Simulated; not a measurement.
## Electronic structure of TaN in real space

```cif
data_structure
_symmetry_space_group_name_H-M 'P 1'
_symmetry_Int_Tables_number 1
_cell_length_a 3.0816
_cell_length_b 3.0816
_cell_length_c 4.3580
_cell_angle_alpha 90.000
_cell_angle_beta 90.000
_cell_angle_gamma 90.000
_cell_volume 41.38
loop_
_atom_site_label
_atom_site_type_symbol
_atom_site_fract_x
_atom_site_fract_y
_atom_site_fract_z
_atom_site_occupancy
Ta1 Ta 0.00000 0.00000 0.50000 1
Ta2 Ta 0.50000 0.50000 0.00000 1
N1 N 0.50000 0.50000 0.50287 1
N2 N 0.00000 0.00000 0.00287 1
```

Space group I4mm; changed on purpose from its base cell (all N atoms moved +0.013 Å, as atom 2 towards its neighbour atom 1 (Ta) at 2.179 A); computed pressure about 10 GPa in this cell.

All numbers below come from DFT r2SCAN, scalar-relativistic, plane waves, PAW.

In a PAW calculation such maps are meaningful between the atoms, not at the nuclei.

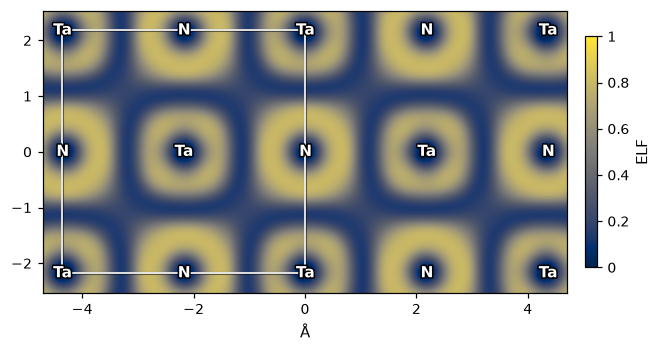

Figure 1. ELF on the (11̄0) plane of the conventional cell.

Q: Interpret the plot.

A: Atoms in the plane: Ta and N. Ta–N (2.17 Å): the ELF peaks at about 0.80 in the valence shell of N, 0.6 Å from its nucleus, and is about 0.15 at the midpoint (no localised pair shows between them). Ta–Ta (3.08 Å): the ELF is about 0.20 at the midpoint (no shared electron pair shows on this line). The features right at Ta lie inside the PAW spheres, where the map follows smoothed inner orbitals and isn't to be read closely.

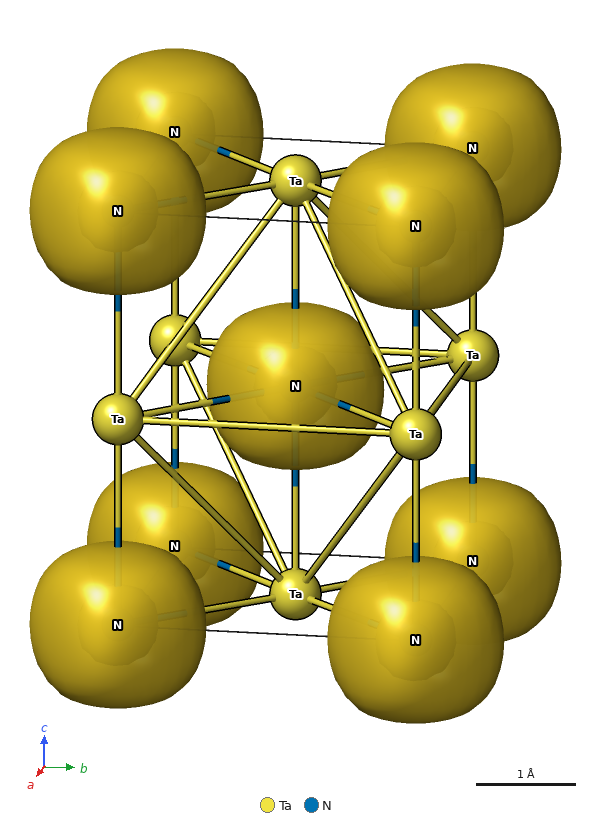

Figure 2. Isosurface of the electron localisation function at 0.65 (yellow), seen slightly off an axis. Core shells and regions of very low density are left out. Sticks mark near contacts.

Q: Identify the bonds, lone pairs and shells in this picture.

A: The surface consists of two regions wrapped around N (the valence shell of each), counted in one cell of 4 atoms. Regions shared between cells count once.

Q: Metal or insulator at this level of theory?

A: It has no gap at the Fermi level in this calculation; for some compounds with open d or f shells that is a failure of the functional, or of the magnetic order tried, and not a property.

Timing: the r2SCAN single point behind this (2 atoms in its input) took 66 s of wall time on one thread of Intel Xeon Platinum 8259CL (Skylake/Cascade Lake), with a peak memory of 0.61 GiB. Command: `dft run input.yaml --threads 1 --pin off --max-ram 2560MiB --backend cpu --events-out ev --progress --plain --runs-dir out`. The host was shared with other jobs. The program was a development build.
